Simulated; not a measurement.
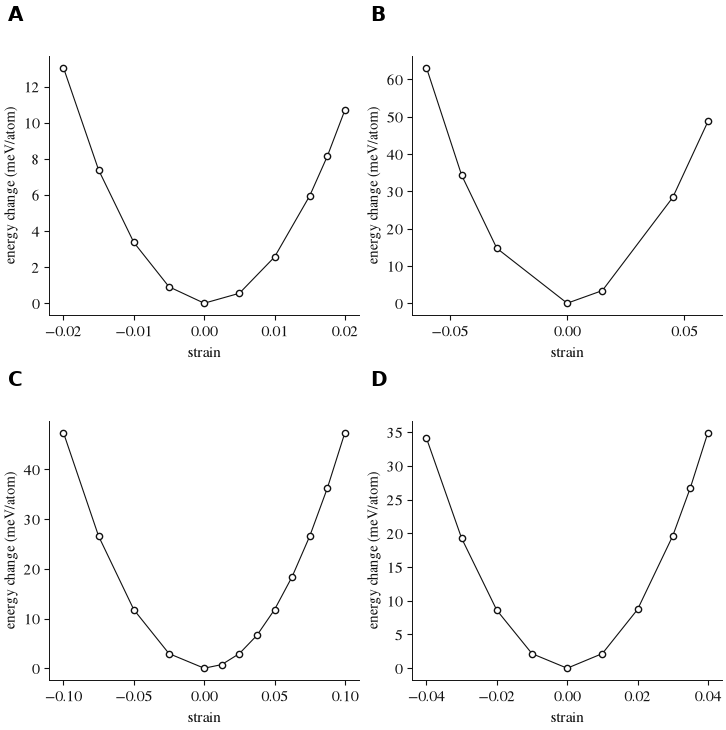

Each panel shows the energy change against strain for one of these solids: AlGaN₂, P-4m2 (No. 115), 10.9 Å³/atom, strain pattern [1, 1, 0, 0, 0, 0]; PtSe₂, P-3m1 (No. 164), 19.9 Å³/atom, strain pattern [1, 0, 0, 0, 0, 0]; Si, P6_3/mmc (No. 194), 20.1 Å³/atom, strain pattern [1, -1, 0, 0, 0, 0]; TiO₂, P4_2/mnm (No. 136), 10.3 Å³/atom, strain pattern [0, 0, 0, 1, 0, 0].

Calculation: homogeneous strain of a crystal along one Voigt pattern with engineering shear, fractional coordinates fixed, by plane-wave density functional theory with PAW datasets, free energies less that of the undisturbed cell, pressure positive in compression; scalar-relativistic. Level: PBEsol, no spin polarisation.

Which panel belongs to which solid?

Answer. A is AlGaN₂ (energy change from 0.00 meV/atom to 13.05 meV/atom); B is PtSe₂ (energy change from 0.00 meV/atom to 63.19 meV/atom); C is TiO₂ (energy change from 0.00 meV/atom to 47.41 meV/atom); D is Si (energy change from 0.00 meV/atom to 34.93 meV/atom).

For AlGaN₂, limits of the calculation: reference crystal is not relaxed.

For Si, limits of the calculation: gap closes along the scan on a mesh chosen for the insulator; narrow smearing for a metal; reference crystal is not relaxed.

Time and hardware: 36 of the runs behind this (PBEsol single point; inputs of 3 to 6 atoms) needed 4 to 33 s of wall time each (median 9.6 s), on one thread of various AMD EPYC, Arm Neoverse and Intel Xeon processors. Launch command: `dft run input.yaml --threads 1 --pin off --max-ram 2560MiB --backend cpu --events-out ev --progress --plain --runs-dir out`. The hosts were shared, and the program was a development build.
